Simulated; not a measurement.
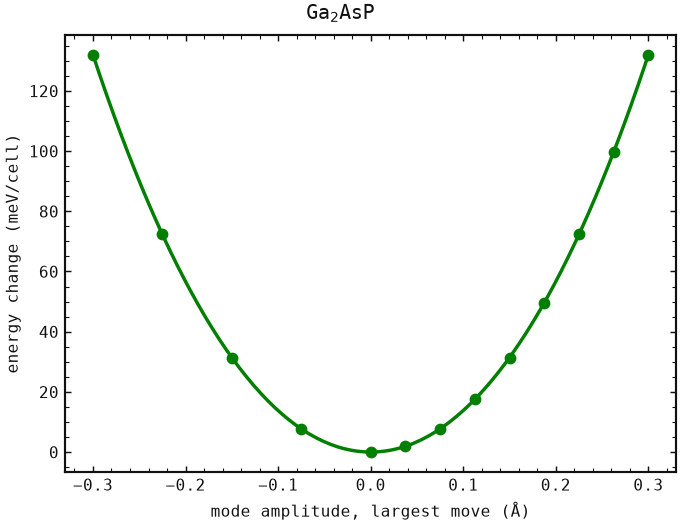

Method: a normal mode of the cell frozen into a crystal at growing amplitude, by plane-wave density functional theory with PAW datasets, free energies less that of the undisturbed cell; scalar-relativistic. Level: PBEsol, no spin polarisation.

```
       setting                   value
   wave cutoff                  420 eV
        k mesh                12×12×12
   occupations                Gaussian
smearing width                 0.05 eV
       k shift  (0, 0, 0) (mesh steps)
         start                as given
```

The given structure:
```yaml
crystal:
  lattice:
    - [1.96511, 1.13456, 6.41726]
    - [-1.96511, 1.13456, 6.41726]
    - [0.00000, -2.26911, 6.41726]
  atoms:
    - { symbol: Ga, position: [0.99756, 0.99756, 0.99756] }
    - { symbol: Ga, position: [0.50249, 0.50249, 0.50249] }
    - { symbol: P, position: [0.62502, 0.62502, 0.62502] }
    - { symbol: As, position: [0.12493, 0.12493, 0.12493] }
```

Displacement pattern for amplitude 1 (x, y, z for each atom, in the order of the cell):
| atom | x | y | z |
| --- | --- | --- | --- |
| Ga1 | 1.00 | 0.00 | 0.00 |
| Ga2 | −0.70 | 0.00 | 0.00 |
| P3 | 0.90 | 0.00 | 0.00 |
| As4 | −0.66 | 0.00 | 0.00 |

Figure. Energy change against mode amplitude for Ga₂AsP, space group R3m (No. 160).

The points at mode amplitude −0.225, −0.075, 0.15 and 0.3 follow from computed ones by symmetry.

The energy rises on both sides of the starting structure, which is therefore a minimum along this path. The energy change is 132.0 meV/cell at mode amplitude −0.3000 Å and 132.0 meV/cell at 0.3000 Å; the lowest computed point is at mode amplitude 0.0000 Å (0.0 meV/cell), in a single well. The harmonic force constant k (E = k x²/2 near the start) is 2.74 eV/Å². The phonon wavenumber is 68 cm⁻¹.

Keep in mind: reference crystal is not relaxed.

Timing: 9 of the runs behind this (PBEsol single point; inputs of 4 atoms) took 43 to 61 s of wall time each (median 44 s), on 1 to 2 threads of Intel Xeon 6975P-C (Granite Rapids) or Intel Xeon at 2.7 GHz. Launch command of the longest: `dft run input.yaml --threads 2 --pin off --max-ram 5120MiB --backend cpu --events-out ev --progress --plain --runs-dir out`. The hosts were shared with other jobs. The program was a development build.
